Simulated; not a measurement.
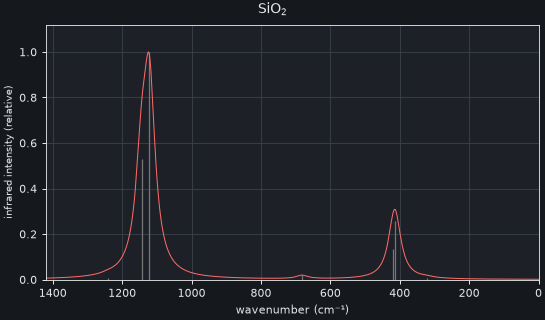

Method: infrared-active and silent optical phonons at the zone centre of an insulator with atoms at rest in the given cell, intensity summed over the level, zero macroscopic field, imaginary frequencies are negative; PAW. Level: LDA, no spin polarisation.

- wave cutoff: 420 eV
- k mesh: 6×6×6
- occupations: fixed
- pressure: 0 GPa

Starting cell:
```xyz
12
Lattice="-4.4553 4.4553 2.6074 4.4553 -4.4553 2.6074 4.4553 4.4553 -2.6074" Properties=species:S:1:pos:R:3 pbc="T T T"
Si    1.5766    1.5766    0.0000
Si   -2.8787    2.8787    2.6074
Si    2.8787   -2.8787    2.6074
Si    2.8787    2.8787    2.6074
O     2.2277    2.2277    1.3037
O     2.2277   -2.2277    1.3037
O    -2.2277    2.2277    1.3037
O     2.2277    2.2277   -1.3037
O     1.8618    0.0000    0.0000
O     0.0000    7.0488    0.0000
O     0.0000    1.8618    0.0000
O     7.0488    0.0000    0.0000
```

Caption: Infrared spectrum of the zone-centre phonons for SiO₂, space group I4/mmm (No. 139). Lines are broadened by Lorentzians of 41 cm⁻¹ full width; the spectrum is scaled to its strongest line. These are zero-field (TO) frequencies; inactive modes don't show. Modes with imaginary frequency are left out of the spectrum.

Three modes are imaginary, the softest at 77.9i cm⁻¹, so the structure is dynamically unstable. The strongest infrared line is at 1121.5 cm⁻¹, followed by 1144.2 (53 % of it), 412.4 (26 % of it) and 418.5 (14 % of it).

Time and hardware: the LDA phonon run behind this took 6.8 min of wall time on 4 threads of Intel Xeon Platinum 8488C (Sapphire Rapids), with a peak memory of 3.9 GiB. Command: `dft run input.yaml --threads 4 --pin off --max-ram 12288MiB --backend cpu --events-out ev --progress --plain --runs-dir out`. The host was shared, so the time is rough. The program was a development build.
